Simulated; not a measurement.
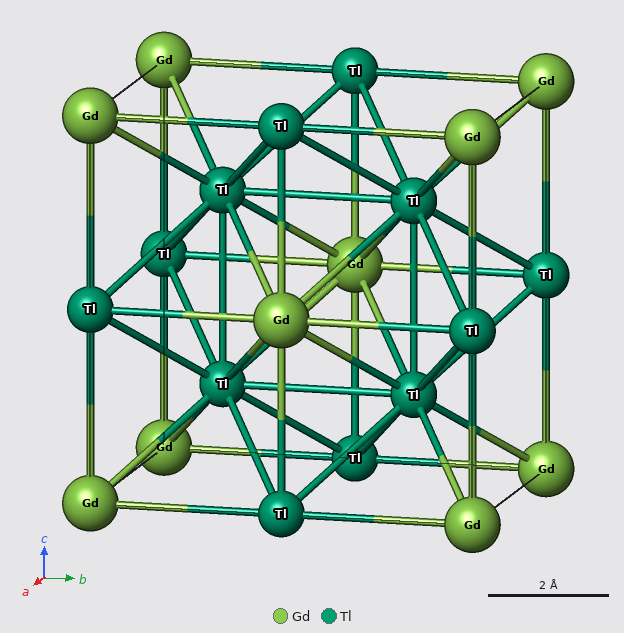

The image is a ball-and-stick drawing of a crystal, viewed slightly off an axis. The cell (the run's own, in a reduced setting) is outlined; an atom on or near a face, edge or corner is repeated at each equivalent position.

```
CELL_PARAMETERS angstrom
0.00000 0.00000 -4.67981
-4.67981 -4.67981 0.00000
-4.67981 4.67981 0.00000
ATOMIC_POSITIONS crystal
Gd 0.00000 0.00000 0.00000
Gd 0.00000 0.50000 0.50000
Tl 0.50000 0.75000 0.25000
Tl 0.50000 0.25000 0.75000
Tl 0.50000 0.75000 0.75000
Tl 0.50000 0.25000 0.25000
Tl 0.00000 0.00000 0.50000
Tl 0.00000 0.50000 0.00000
```

Method used: DFT, PAW plane waves, PBE+U. It ran with plane-wave cutoff 420 eV, k-points about 0.27 Å⁻¹ apart, Fermi-Dirac smearing of 0.05 eV, U = 4.44 eV and J = 0.44 eV on Gd f, collinear spins.

Q: How large are the site moments, and how do they order?

A: In the lowest state found: antiferromagnetic (within this cell). Site moments: 1 Gd +7.2 μB and 1 Gd −7.2 μB. The net spin moment of the whole cell is 0.0 μB.

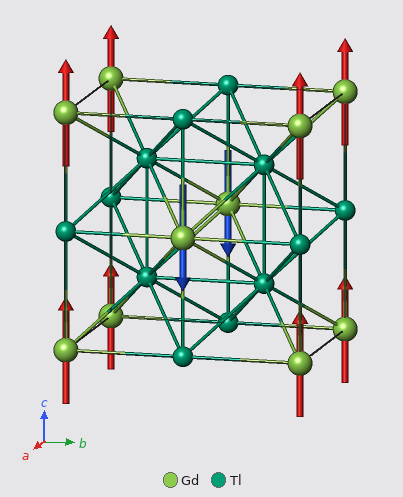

Arrows are the site magnetic moments above 0.25 μB; longer means larger, and red and blue are up and down (without spin-orbit coupling the axis itself is arbitrary).

Origin of the cell: a structure as deposited in the Crystallography Open Database, scaled to 99.4 % of the listed volume. The atoms were relaxed in a fixed cell with the program, DFT, PAW plane waves, PBE+U.

At this level of theory the cell isn't at rest (compressed, at 4 GPa), so its distances can differ from those at equilibrium, the more so the softer the solid, and its magnetic state may change on relaxation.

Cost: the run behind this (8 atoms in its input) took 70 s on 2 threads of Arm Neoverse V1. The command was `dft run input.yaml --threads 2 --pin off --max-ram 4096MiB --backend cpu --events-out ev --progress --plain --runs-dir out`. The host was shared, so the time is rough. The program was a development build.
